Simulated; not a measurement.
TaCuN2: geometry relaxation (part 2 of 2)

Continued. System: TaCuN2 (R-3m, 4 atoms in the cell). Method: DFT r2SCAN, scalar-relativistic, plane waves, PAW, no spin polarisation; cutoff 500 eV, 12×12×12 k-mesh, Gaussian smearing of 0.02 eV. The structure derives from an entry of the Crystallography Open Database. It belongs to a series of runs on one base structure; here: the database's cell, atoms relaxed.

Geometry of the input (Å; fractional positions):
```
1.5680  0.9053  5.8127
-1.5680  0.9053  5.8127
0.0000  -1.8106  5.8127
Ta 0.5000  0.5000  0.5000
Cu 0.0000  0.0000  0.0000
N  0.1190  0.1190  0.1190
N  0.8810  0.8810  0.8810
```

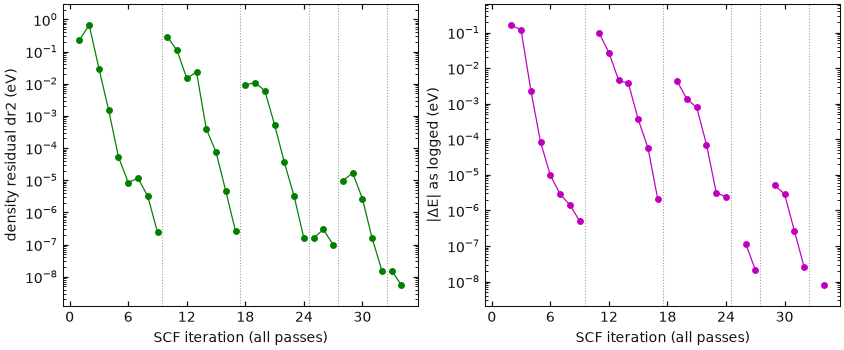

Fig. 1: Convergence of the self-consistent field: density residual dr2 and size of the energy change against the SCF iteration. Dotted lines part the SCF passes that the log prints in full.

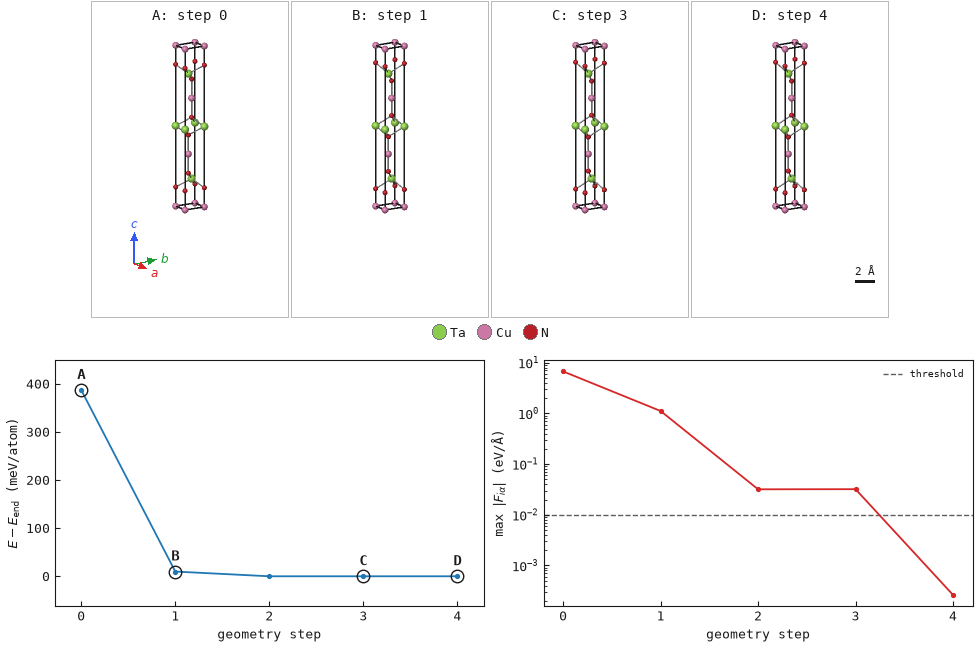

Fig. 2: Frames of the relaxation (ball-and-stick view of the cell 3 times as large as that of the calculation, set on its symmetry axes, seen slightly off an axis) above the curves, on which the letters mark them (the first geometry is step 0 here and step 1 in the log).

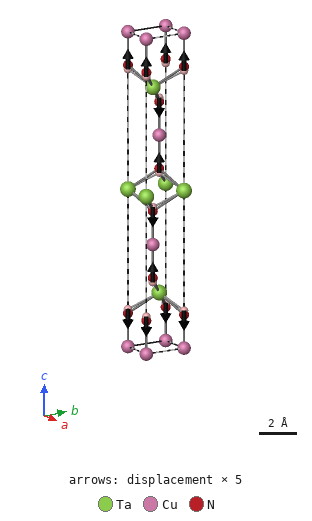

Fig. 3: Start (faint) and end (solid) with the displacements as black arrows, magnified 5 times (ball-and-stick view of the cell 3 times as large as that of the calculation, set on its symmetry axes, seen slightly off an axis). The largest moves, 0.23 Å, are those of N3 and N4. Ta and Cu stay in place. The cell doesn't change. Among the contacts that change: Cu2–N3 2.075 → 1.849 Å, Ta1–N3 1.992 → 2.096 Å. Among the angles that change: N3–Ta1–N3 103.8° → 96.8°, N3–Ta1–N4 76.2° → 83.2°, Ta1–N4–Ta1 103.8° → 96.8°. The space group stays R-3m (No. 166). After 4 geometry steps the energy has fallen by 387 meV per atom. Largest force component: 6.7 eV/Å at the start, 0.00026 eV/Å at the end. (Atoms are counted from 1 in the order of the input.)

```
SCF converged after 2 iterations
Free energy (F): -17347.987399 eV
Harris-Foulkes:  -17347.987399 eV  (|F-HF|=1.86e-10)
Internal energy: -17347.987399 eV  (E = F + TS)
E sigma→0 (E₀):  -17347.987399 eV
Fermi energy:    13.186862 eV
--- Per-component energies (eV) ---
  E_band       = -614.971580
  E_kinetic    = 927.390062
  E_local      = -6088.696058  (includes V_loc(G=0)·N_el)
  E_nonlocal   = 503.359642
  E_hartree    = 2591.332570
  E_xc         = -406.472861
  E_vxc        = -513.406781  (∫ρ·V_xc dr)
  E_paw        = -10361.431263  (= ΣΔE_a)
  E_vpaw       = -655.593690  (= ΣTr[D̂ρ^β])
  E_aug_tail   = 0.000289  (compensation charges beyond the density's cutoff)
  E_vtau       = 29.306547  (kinetic-family band-sum trace: ∫τ·v_τ [+ j·A + Jᵃ·Aᵃ] dr)
  E_ewald      = -4512.353262
  E_core_change = -1.116517  (= ΣΔE_core)
  E_smearing   = -0.000000  (= −TS)
  E_closure    = 0.000000  (closes the sum)
  Σ components = -17347.987399   (vs F -17347.987399, Δ=0.00e0)
--- Forces (eV/Å), atoms counted from 1 ---
  atom   1  Ta     0.00000000     0.00000000    -0.00000000
  atom   2  Cu    -0.00000000     0.00000000    -0.00000000
  atom   3  N      0.00000000     0.00000000    -0.00034050
  atom   4  N      0.00000000     0.00000000     0.00034050
  max |Σ_I F_I| component: 9.25e-18 eV/Å
--- Stress (GPa, compression-positive) ---
        0.125689       0.000000       0.000000
        0.000000       0.125689       0.000000
        0.000000       0.000000      -1.202629
  P = ⅓ Tr σ = -0.3171 GPa (-3.171 kbar)
--- Band table (eV; the first three rows and the last of 189) ---
  k-point 0: bands = ["-102.7696", "-58.7922", "-58.5153", "-58.5153", "-57.9276", "-23.8352", "-23.5018", "-23.5018", "-4.3829", "-1.6481", "5.0123", "7.1432", "7.1432", "9.4971", "10.2593", "10.8975", "10.8975", "11.0722", "11.0722", "11.7139", "11.7139", "14.3080", "14.3080", "14.6860", "17.5776", "20.9639"]
  k-point 1: bands = ["-102.7696", "-58.7922", "-58.5156", "-58.5154", "-57.9252", "-23.8270", "-23.5469", "-23.5113", "-4.2490", "-1.7260", "5.1449", "7.0348", "7.2379", "9.4941", "10.3957", "10.8547", "10.9101", "11.0276", "11.1263", "11.3002", "11.5078", "14.4556", "14.6520", "14.7587", "17.7092", "20.1769"]
  k-point 2: bands = ["-102.7696", "-58.7921", "-58.5167", "-58.5156", "-57.9185", "-23.8047", "-23.6679", "-23.5369", "-3.8797", "-1.9304", "5.5206", "6.8597", "7.4878", "9.2489", "10.2725", "10.6264", "10.6601", "10.9753", "11.0276", "11.3886", "11.4483", "14.5679", "15.0125", "15.3480", "17.9376", "19.6053"]
  k-point 188: bands = ["-102.7696", "-58.7922", "-58.5153", "-58.5153", "-57.9276", "-23.8357", "-23.5018", "-23.5018", "-4.2010", "-2.0417", "6.3222", "7.2790", "7.2790", "8.2135", "9.5716", "10.0914", "10.0914", "10.9076", "10.9076", "12.8155", "12.8155", "14.2503", "14.2503", "16.1615", "17.8494", "20.2027"]
--- Relaxed structure (5 steps of the walk, 5 accepted, 0 SCFs on fresh bases) ---
  F+E_penalty+E_count = -17347.98739867 eV   max|allowed force component| = 2.627e-4 eV/Å
  atoms:
    - { symbol: Ta, position: [0.5, 0.5, 0.5] }
    - { symbol: Cu, position: [9.947944037059353e-20, 9.947944037059299e-20, 9.947944037059316e-20] }
    - { symbol: N, position: [0.10605628085875975, 0.10605628085875975, 0.10605628085875975] }
    - { symbol: N, position: [0.8939437191412402, 0.8939437191412402, 0.8939437191412402] }
```

### Trajectory as extended XYZ (Å, eV, eV/Å), 5 frames, from step=1 to step=5
```
4
Lattice="1.5680 0.9053 5.8127 -1.5680 0.9053 5.8127 0.0000 -1.8106 5.8127" Properties=species:S:1:pos:R:3:forces:R:3 step=1 energy=-17346.43916
Ta    0.0000    0.0000    8.7190    0.0000   0.0000   0.0000
Cu    0.0000    0.0000    0.0000    0.0000   0.0000   0.0000
N     0.0000    0.0000    2.0751    0.0000   0.0000  -6.7069
N     0.0000    0.0000   15.3629    0.0000   0.0000   6.7069
4
Lattice="1.5680 0.9053 5.8127 -1.5680 0.9053 5.8127 0.0000 -1.8106 5.8127" Properties=species:S:1:pos:R:3:forces:R:3 step=2 energy=-17347.94804
Ta    0.0000    0.0000    8.7190    0.0000   0.0000   0.0000
Cu    0.0000    0.0000    0.0000    0.0000   0.0000   0.0000
N     0.0000    0.0000    1.8846    0.0000   0.0000  -1.1129
N     0.0000    0.0000   15.5534    0.0000   0.0000   1.1129
4
Lattice="1.5680 0.9053 5.8127 -1.5680 0.9053 5.8127 0.0000 -1.8106 5.8127" Properties=species:S:1:pos:R:3:forces:R:3 step=3 energy=-17347.98737
Ta    0.0000    0.0000    8.7190    0.0000   0.0000   0.0000
Cu    0.0000    0.0000    0.0000    0.0000   0.0000   0.0000
N     0.0000    0.0000    1.8504    0.0000   0.0000  -0.0318
N     0.0000    0.0000   15.5876    0.0000   0.0000   0.0318
4
Lattice="1.5680 0.9053 5.8127 -1.5680 0.9053 5.8127 0.0000 -1.8106 5.8127" Properties=species:S:1:pos:R:3:forces:R:3 step=4 energy=-17347.98737
Ta    0.0000    0.0000    8.7190    0.0000   0.0000   0.0000
Cu    0.0000    0.0000    0.0000    0.0000   0.0000   0.0000
N     0.0000    0.0000    1.8504    0.0000   0.0000  -0.0320
N     0.0000    0.0000   15.5876    0.0000   0.0000   0.0320
4
Lattice="1.5680 0.9053 5.8127 -1.5680 0.9053 5.8127 0.0000 -1.8106 5.8127" Properties=species:S:1:pos:R:3:forces:R:3 step=5 energy=-17347.98740
Ta    0.0000    0.0000    8.7190    0.0000   0.0000   0.0000
Cu    0.0000    0.0000    0.0000    0.0000   0.0000   0.0000
N     0.0000    0.0000    1.8494    0.0000   0.0000  -0.0003
N     0.0000    0.0000   15.5886    0.0000   0.0000   0.0003
```

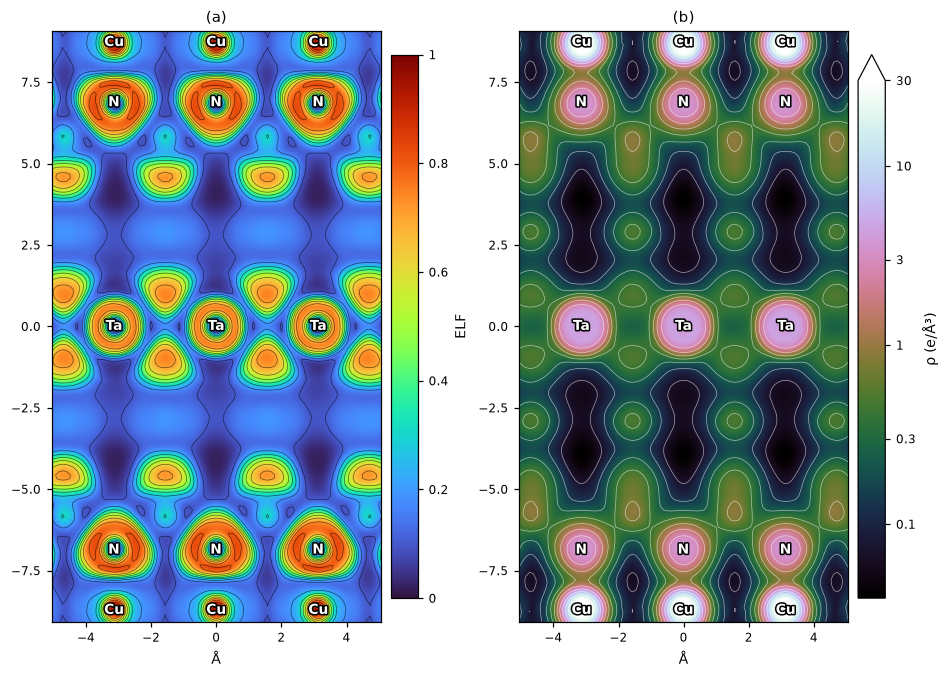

Fig. 4: (a) electron localisation function; (b) valence pseudo-density on the (100) plane of the conventional cell. The section cuts through Ta, Cu and N sites. Cu–N (1.85 Å): ρ is about 0.88 e/Å³ halfway; the ELF is about 0.30 at the midpoint. Away from the nuclei the density in this plane falls to 0.04 e/Å³ at its lowest. The strong features right at Ta and Cu lie inside the PAW spheres (semicore, d or f shells) and say nothing about bonding. The fields are those of the smooth PAW valence density.

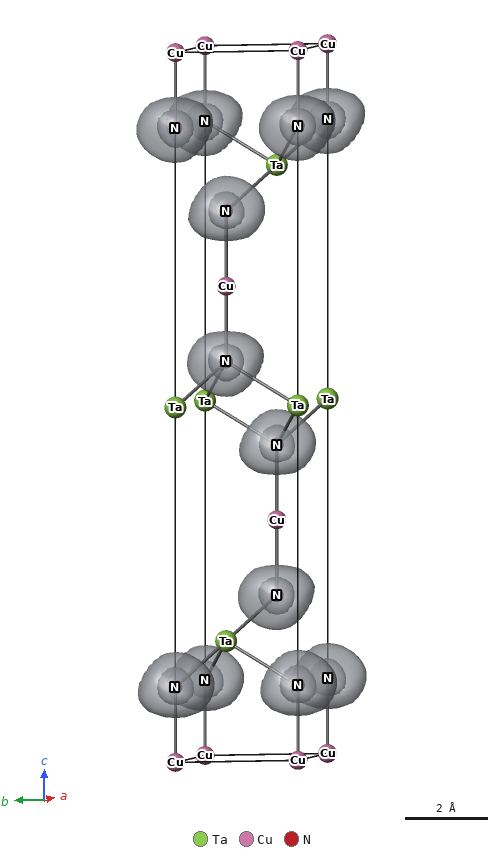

Fig. 5: Isosurface of the electron localisation function at 0.7 (grey), seen at an oblique angle. Core shells and regions of very low density are left out. Sticks mark near contacts. The outline is the cell set on symmetry axes. Values along some short contacts: Cu–N (1.85 Å): the ELF is about 0.30 at the midpoint. Ta–N (2.10 Å): the ELF peaks at about 0.80 in the valence shell of N, 0.6 Å from its nucleus, and drops to about 0.25 between the two atoms.

### Summary

| quantity | value |
| --- | --- |
| outcome | converged |
| space group (tolerance 0.01 Å) | R-3m (166) |
| electrons treated | 42 |
| free energy | −17347.9874 eV |
| Fermi energy | 13.187 eV |
| gap on the k-point mesh | 0.74 eV |
| pressure | −0.32 GPa |
| final volume | 49.51 Å³ |
| largest force (length of the vector) at the end | under 0.001 eV/Å |
| final cell | a = 6.088 Å, b = 6.088 Å, c = 6.088 Å, α = 29.85°, β = 29.85°, γ = 29.85° |
| wall time | 3.8 min |
| peak memory | 0.74 GiB |

Warnings of the run: the SCF threshold is looser than advised for the printed stress. Spin–orbit coupling is left out, which matters for Ta.
